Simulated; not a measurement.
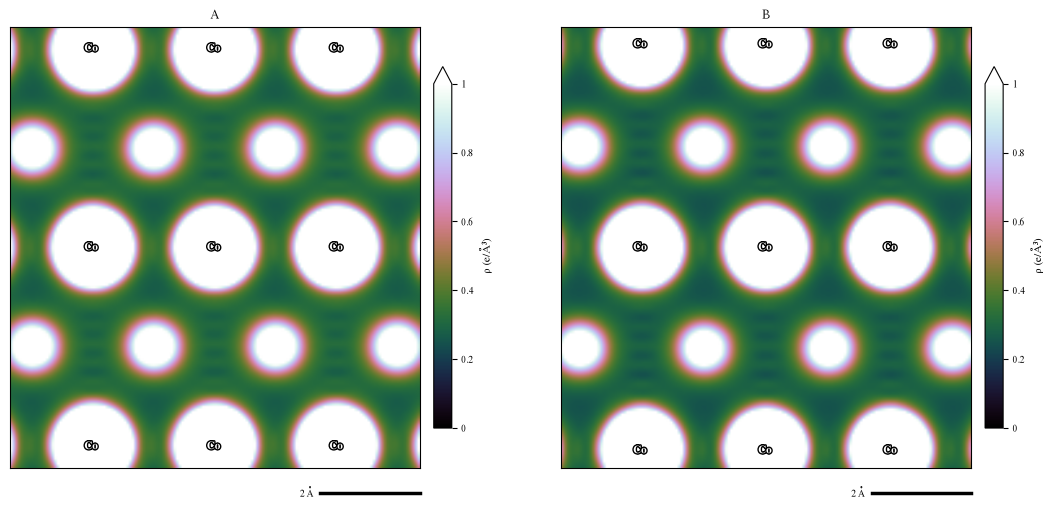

Co. The valence pseudo-density of two cells that differ in size, on the (100) plane of each (indices in the axes of the calculation cell), at one length scale and on one colour scale; one has 10.6 and the other 11.2 Å³ an atom.

All numbers below come from DFT, PBE, PAW with the program's default frozen-core files, scalar-relativistic.

Core electrons are frozen (PAW), and the valence fields are smoothed inside the atomic spheres.

The larger cell:

```
Co
1.0
     2.51900    0.00000    0.00000
    -1.25950    2.18152    0.00000
     0.00000    0.00000    4.09100
Co
2
Direct
  0.33333 0.66667 0.25000
  0.66667 0.33333 0.75000
```

The smaller cell: a = 2.468 Å, b = 2.468 Å, c = 4.008 Å, α = 90.00°, β = 90.00°, γ = 120.00°.

Q: Which panel shows the smaller cell, and what does the compression change?

A: Panel A is the smaller cell, by 6 % in volume. From the larger cell to the smaller, Co–Co goes from 2.52 to 2.47 Å, and the density at its midpoint from 0.34 to 0.37 e/Å³; the pressure goes from −7 to 6 GPa.

Cost: of two timed runs behind this (inputs of 2 atoms), the shorter needed 25 s of wall time and the longer 42 s, on one thread of Arm Neoverse V1. Launch command: `dft run input.yaml --threads 1 --pin off --max-ram 3072MiB --backend cpu --events-out ev --progress --plain --runs-dir out`. The hosts were shared with other jobs. The program was a development build.
